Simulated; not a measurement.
Run report: C, geometry relaxation (part 2 of 3)

The same run, continued: C (slab, 48 atoms in the cell); DFT PBE+D3(BJ), scalar-relativistic, plane waves, PAW, no spin polarisation; cutoff 420 eV, 3×2×1 k-mesh, Gaussian smearing of 0.05 eV. The structure derives from an entry of the Crystallography Open Database. The input holds or restrains some coordinates. It belongs to a series of runs on one base structure; here: clean slab, lower planes held.

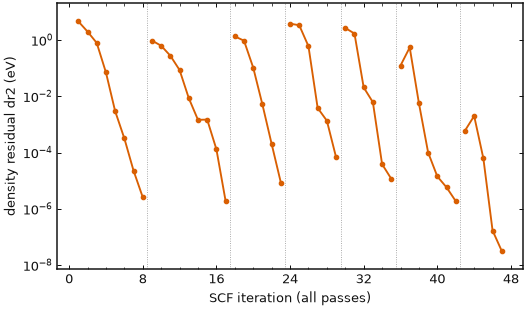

**Figure 1.** Convergence of the self-consistent field: density residual dr2 against the SCF iteration. The dotted lines part the SCF passes of the relaxation: geometry steps, rejected trials and re-solves on a re-selected basis. The 7 passes take 5 to 9 iterations each, 47 in all.

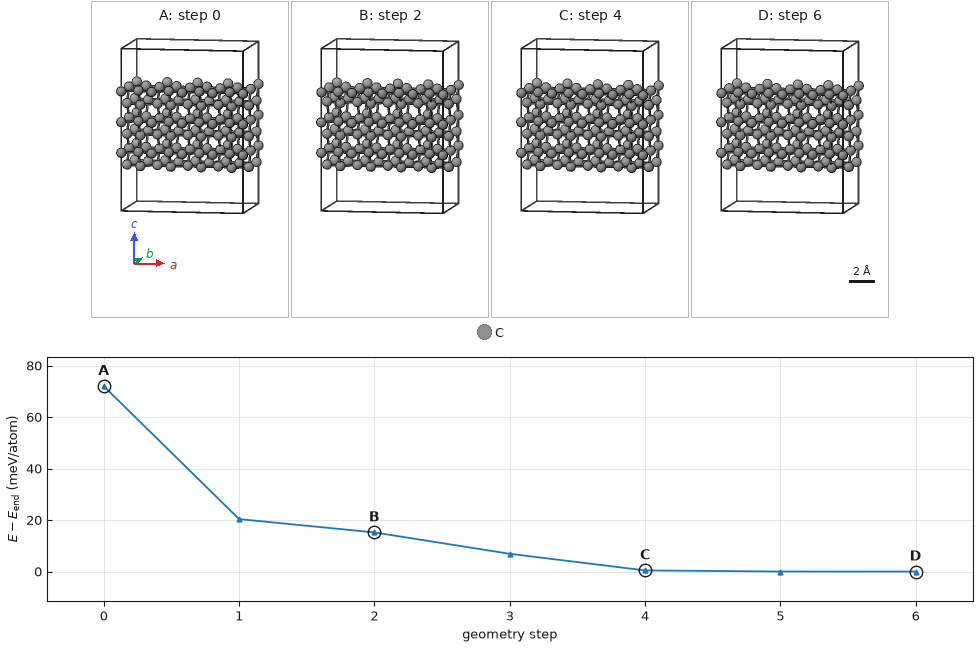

**Figure 2.** Frames of the restrained relaxation (ball-and-stick view of the 2 × 1 repeat of the cell, with the vacuum cut short (origin shifted), seen slightly off an axis) above the curves, on which the letters mark them (the first geometry is step 0 here and step 1 in the log).

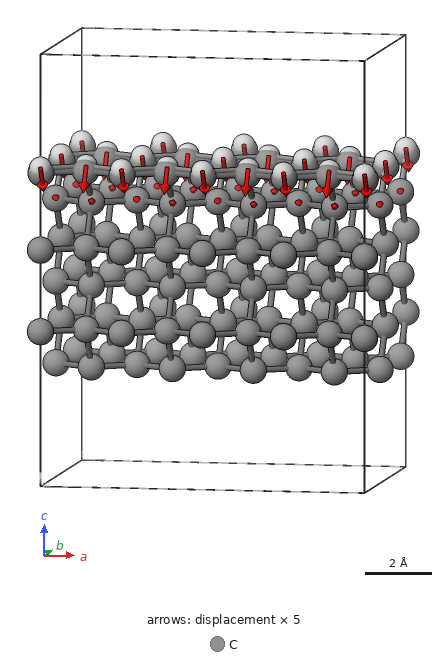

**Figure 3.** Start (faint) and end (solid) with the displacements as red arrows, magnified 5 times (ball-and-stick view of the 2 × 1 repeat of the cell, with the vacuum cut short (origin shifted), seen slightly off an axis). The energy falls by 72.0 meV per atom in 6 geometry steps. Largest force component left free by the constraints: 4.5 eV/Å at the start, 0.0049 eV/Å at the end. The largest moves, 0.19 Å, are those of 8 atoms (C41, C42, C43, C44 and others). The lattice vectors keep their values. Among the contacts that change: C41–C45 1.540 → 1.430 Å, C33–C48 1.540 → 1.479 Å, C25–C40 1.540 → 1.593 Å, C33–C37 1.540 → 1.503 Å. Among the angles that change: C46–C42–C48 109.5° → 123.2°, C29–C33–C48 109.5° → 100.5°, C37–C33–C39 109.5° → 113.6°. (Atoms are counted from 1 in the order of the input.)

```
WARN: The output density's exchange-correlation potential varies sharply where the density is thin. Do not read a vacuum level from v_tot or v_xc, or from such a field of the output density. On a cell that repeats whose density bears no net charge and no dipole along the vacuum's axis use v_es (v_loc + v_h of the components); under efield.dipole_correction with no amplitude use v_es + v_field, which holds any external_charges[].barrier, or the levels of the report's work_function block, which leave it out; under a non-zero efield.amplitude the vacuum is tilted and has no level; on a cell that repeats and bears such a dipole with no correction it is tilted too, and efield.dipole_correction with no amplitude gives each side of its ramp a level where efield: is served; in a cell that repeats whose density bears a net charge (total_charge, or a fill off its count) it is curved and has none; of a slab under crystal.periodic whose density bears no net charge use v_es, which has a level on each side, short of where the two are joined; of another it falls or rises all the way out and has none; of a slab beside external_charges read slab_vacuum_level instead, which it has where they leave it neutral. The grid or the basis barely resolves most such structure, and the values can differ between equally converged runs; as a rule a tighter scf.convergence.dr2_threshold does not remove it. Where the density itself ripples (under the LDA too) a higher basis.ecutwfc lessens it. The files hold the spikes' plane waves up to the density's cutoff. Files: v_tot_of_output_density and the like, and their columns of v_z.tsv (output.write_potential); v_xc_of_output_density and the like, and their columns of v_comp_z.tsv (output.write_potential_components). Measured: with its Gaussian average of σ = 0.25 Å subtracted twice, the exchange-correlation potential is over 0.1 eV at 16 of the grid points where the equally averaged density (valence and model cores) is under 1e-3 e/Å³, and 0.103 eV at the most among them, at an averaged density of 2.4e-7 e/Å³. The input density's (outcome.potential() and, of a run that writes arrays, v_tot and v_xc) is over 0.1 eV, so measured, at 16 points of its own thin density, 0.118 eV at the most. See output.write_potential in the manual, Limitations
SCF converged after 5 iterations
Free energy (F): -12019.274669 eV
Harris-Foulkes:  -12019.274669 eV  (|F-HF|=4.89e-9)
Internal energy: -12019.258705 eV  (E = F + TS)
E sigma→0 (E₀):  -12019.266687 eV
Entropy (-TS):   -0.015964 eV (-0.333 meV/atom)
Fermi energy:    0.943274 eV
Dipole field:    D = 0.029497 V/Å  (p = 0.130007 e·Å, saw-weighted, corrected)
Work function:   Φ+ = 5.3188 eV   Φ− = 5.9762 eV
Levels:          The Fermi level and band energies are counted from a zero that moves with the ramp; work functions are not
--- Per-component energies (eV) ---
  E_band       = -1559.844771
  E_kinetic    = 4379.887530
  E_local      = -156686.095749  (includes V_loc(G=0)·N_el)
  E_nonlocal   = 1287.958808
  E_hartree    = 76322.569137
  E_xc         = -2315.314259
  E_vxc        = -2871.250072  (∫ρ·V_xc dr)
  E_paw        = -4759.515853  (= ΣΔE_a)
  E_vpaw       = -315.649651  (= ΣTr[D̂ρ^β])
  E_aug_tail   = 0.000374  (compensation charges beyond the density's cutoff)
  E_efield     = 0.001917  (sawtooth field / dipole correction)
  E_vefield    = 0.130163  (∫n·V_field dr)
  E_ewald      = 69758.756946
  E_disp       = -7.507556  (pairwise vdW)
  E_smearing   = -0.015964  (= −TS)
  E_closure    = 0.000000  (closes the sum)
  Σ components = -12019.274669   (vs F -12019.274669, Δ=0.00e0)
--- Forces (eV/Å), atoms counted from 1 ---
  atom   1  C     -0.00000000     4.58220217     1.01973822
  atom   2  C     -0.00000000     4.58220217     1.01973822
  atom   3  C      0.00000000     4.58220217     1.01973822
  atom   4  C      0.00000000     4.58220217     1.01973822
  atom   5  C     -0.00000000    -4.58220217     1.01973822
  atom   6  C     -0.00000000    -4.58220217     1.01973822
  atom   7  C     -0.00000000    -4.58220217     1.01973822
  atom   8  C      0.00000000    -4.58220217     1.01973822
  atom   9  C      0.00000000     1.01637359    -1.12234973
  atom  10  C     -0.00000000     1.01637359    -1.12234973
  atom  11  C     -0.00000000     1.01637359    -1.12234973
  atom  12  C     -0.00000000     1.01637359    -1.12234973
  atom  13  C     -0.00000000    -1.01637359    -1.12234973
  atom  14  C     -0.00000000    -1.01637359    -1.12234973
  atom  15  C     -0.00000000    -1.01637359    -1.12234973
  atom  16  C     -0.00000000    -1.01637359    -1.12234973
  atom  17  C     -0.00000000     0.47765933     0.10013493
  atom  18  C     -0.00000000     0.47765933     0.10013493
  atom  19  C      0.00000000     0.47765933     0.10013493
  atom  20  C      0.00000000     0.47765933     0.10013493
  atom  21  C     -0.00000000    -0.47765933     0.10013493
  atom  22  C      0.00000000    -0.47765933     0.10013493
  atom  23  C     -0.00000000    -0.47765933     0.10013493
  atom  24  C      0.00000000    -0.47765933     0.10013493
  atom  25  C      0.00000000    -0.00098760     0.00316486
  atom  26  C      0.00000000    -0.00098760     0.00316486
  atom  27  C     -0.00000000    -0.00098760     0.00316486
  atom  28  C      0.00000000    -0.00098760     0.00316486
  atom  29  C     -0.00000000     0.00098760     0.00316486
  atom  30  C     -0.00000000     0.00098760     0.00316486
  atom  31  C      0.00000000     0.00098760     0.00316486
  atom  32  C      0.00000000     0.00098760     0.00316486
  atom  33  C      0.00000000    -0.00164743    -0.00026502
  atom  34  C     -0.00000000    -0.00164743    -0.00026502
  atom  35  C     -0.00000000    -0.00164743    -0.00026502
  atom  36  C     -0.00000000    -0.00164743    -0.00026502
  atom  37  C     -0.00000000     0.00164743    -0.00026502
  atom  38  C     -0.00000000     0.00164743    -0.00026502
  atom  39  C      0.00000000     0.00164743    -0.00026502
  atom  40  C      0.00000000     0.00164743    -0.00026502
  atom  41  C      0.00000000    -0.00490689    -0.00040107
  atom  42  C      0.00000000    -0.00490689    -0.00040107
  atom  43  C     -0.00000000    -0.00490689    -0.00040107
  atom  44  C     -0.00000000    -0.00490689    -0.00040107
  atom  45  C     -0.00000000     0.00490689    -0.00040107
  atom  46  C     -0.00000000     0.00490689    -0.00040107
  atom  47  C      0.00000000     0.00490689    -0.00040107
  atom  48  C      0.00000000     0.00490689    -0.00040107
  max |Σ_I F_I| component: 1.78e-4 eV/Å
--- Band table (eV) ---
  k-point 0: bands = ["-20.9258", "-19.5496", "-18.7553", "-18.5547", "-17.4284", "-17.3212", "-17.2343", "-16.4652", "-16.4652", "-15.6293", "-15.2003", "-15.1719", "-15.1719", "-15.1389", "-15.1389", "-14.5626", "-13.9316", "-13.9316", "-13.0438", "-13.0438", "-12.9540", "-12.9540", "-12.6647", "-12.2751", "-12.1626", "-12.0240", "-12.0240", "-11.8679", "-11.8679", "-11.3071", "-11.2508", "-10.9188", "-10.5692", "-10.5692", "-10.4588", "-10.4588", "-8.8411", "-8.8411", "-8.7220", "-8.3356", "-8.2751", "-8.2751", "-8.2664", "-8.1307", "-7.7710", "-7.2415", "-7.2415", "-7.1940", "-7.1940", "-6.8054", "-6.8054", "-6.6460", "-6.6460", "-6.0908", "-5.9843", "-5.9843", "-5.7797", "-5.5957", "-5.4755", "-5.1509", "-5.1509", "-5.0874", "-5.0742", "-5.0709", "-4.6479", "-4.6479", "-4.4931", "-4.4931", "-4.4060", "-3.9758", "-3.9758", "-3.9155", "-3.4858", "-3.4402", "-3.2843", "-3.2265", "-3.1196", "-3.1196", "-3.1091", "-2.9400", "-2.8786", "-2.7473", "-2.5966", "-2.3671", "-1.9595", "-1.6551", "-0.8546", "-0.3672", "0.1593", "0.2536", "0.2536", "0.4456", "0.5726", "0.7604", "0.7604", "0.8516", "0.8516", "0.9988", "1.0363", "1.3967", "1.3967", "1.6687", "2.6114", "3.9684", "5.4137", "5.7009", "5.8933", "5.8933", "6.2194", "6.2850", "6.2919", "6.2919", "6.3975", "6.5043", "6.5501", "7.0094", "7.2073", "7.5506", "7.8346", "7.8776", "8.0019", "8.0594", "8.2221", "8.2688", "8.2688", "8.3806", "8.4794", "8.4794", "8.6222", "8.6370", "9.1918", "9.2160", "9.3533", "9.4310", "9.4310", "9.4346", "9.5037", "9.5037", "9.5911", "9.6380", "9.6380", "9.6645", "9.7373", "9.8443"]
  k-point 1: bands = ["-20.3524", "-20.3524", "-18.9922", "-18.9922", "-16.8144", "-16.8144", "-15.9817", "-15.9817", "-15.9817", "-15.9817", "-15.8861", "-15.8861", "-14.8606", "-14.8606", "-14.7130", "-14.7130", "-14.7130", "-14.7130", "-14.3184", "-14.3184", "-12.6525", "-12.6525", "-12.6525", "-12.6525", "-11.1635", "-11.1635", "-11.1619", "-11.1619", "-11.1619", "-11.1619", "-10.6411", "-10.6411", "-10.6411", "-10.6411", "-10.3802", "-10.3802", "-9.9716", "-9.9716", "-9.9716", "-9.9716", "-8.5661", "-8.5661", "-8.1771", "-8.1771", "-6.9396", "-6.9396", "-6.9396", "-6.9396", "-6.3472", "-6.3472", "-6.3472", "-6.3472", "-6.3261", "-6.3261", "-5.8659", "-5.8659", "-5.5781", "-5.5781", "-5.1509", "-5.1509", "-5.1509", "-5.1509", "-4.7032", "-4.7032", "-4.6368", "-4.6368", "-4.6368", "-4.6368", "-4.6238", "-4.6238", "-4.2591", "-4.2591", "-3.7917", "-3.7917", "-3.7917", "-3.7917", "-3.2724", "-3.2724", "-3.1325", "-3.1325", "-2.3585", "-2.3585", "-2.0362", "-2.0362", "-1.7362", "-1.7362", "-0.9141", "-0.9141", "0.3463", "0.3463", "0.5999", "0.5999", "0.5999", "0.5999", "0.6087", "0.6087", "1.0512", "1.0512", "1.0512", "1.0512", "1.8838", "1.8838", "2.6980", "2.6980", "5.5486", "5.5486", "6.5282", "6.5282", "6.7549", "6.7549", "6.8092", "6.8092", "6.8092", "6.8092", "7.1622", "7.1622", "7.2490", "7.2490", "7.2490", "7.2490", "7.4591", "7.4591", "7.8078", "7.8078", "8.1040", "8.1040", "8.2217", "8.2217", "8.2362", "8.2362", "8.5903", "8.5903", "8.9300", "8.9300", "9.1718", "9.1718", "9.1718", "9.1718", "9.2268", "9.2268", "9.7501", "9.7501", "9.9338", "9.9338"]
  k-point 2: bands = ["-20.4150", "-19.0475", "-18.9006", "-18.2618", "-18.0630", "-17.5601", "-16.9483", "-16.8308", "-16.8257", "-16.7559", "-16.6382", "-15.5547", "-15.3781", "-15.3695", "-15.1759", "-14.7309", "-14.0937", "-13.8469", "-13.4896", "-13.3622", "-12.7035", "-12.2584", "-12.2333", "-12.0616", "-11.8225", "-10.9473", "-10.8558", "-10.8329", "-10.8168", "-10.6587", "-10.4750", "-10.4390", "-10.1731", "-9.9913", "-9.7914", "-9.6299", "-9.0480", "-8.9644", "-8.6726", "-8.0573", "-7.9723", "-7.9536", "-7.9130", "-7.8523", "-7.7931", "-7.4532", "-7.3922", "-7.2818", "-7.0347", "-6.9021", "-6.8390", "-6.6775", "-6.4911", "-6.4285", "-6.4168", "-6.3074", "-6.0170", "-5.9413", "-5.6165", "-5.5956", "-5.4658", "-5.3923", "-5.2450", "-5.1959", "-5.1309", "-4.8858", "-4.8020", "-4.6643", "-4.6509", "-4.4426", "-4.4189", "-4.3798", "-4.3571", "-4.0658", "-3.7260", "-3.6805", "-3.5480", "-3.2292", "-3.1340", "-2.9315", "-2.9206", "-2.8230", "-2.7975", "-2.7544", "-2.5981", "-2.4315", "-2.3343", "-1.9066", "-1.0473", "-0.5915", "-0.4899", "-0.1603", "0.3652", "0.4148", "0.7982", "0.9597", "0.9799", "1.2284", "2.0000", "2.0860", "2.1105", "2.7132", "2.7398", "3.9510", "5.2778", "5.7639", "5.7723", "6.2760", "6.7659", "6.8914", "7.6511", "7.7480", "7.9082", "7.9134", "8.0353", "8.0856", "8.1931", "8.2631", "8.2667", "8.3396", "8.3897", "8.4302", "8.6856", "8.6865", "8.8503", "8.9418", "8.9582", "8.9927", "9.0583", "9.0642", "9.1526", "9.3083", "9.3592", "9.4909", "9.5459", "9.5521", "9.6673", "9.7430", "9.8286", "9.8760", "9.9436", "9.9473", "10.0139", "10.0435"]
```

A run of the PBE+D3(BJ) relaxation behind this (48 atoms in its input) took 2.3 min (wall time) on 4 threads of Intel Xeon at 2.7 GHz, with a peak memory of 1.9 GiB. Launch command: `dft run input.yaml --threads 4 --pin off --max-ram 10240MiB --backend cpu --events-out ev --progress --plain --runs-dir out`. The host was shared, and the program was a development build.
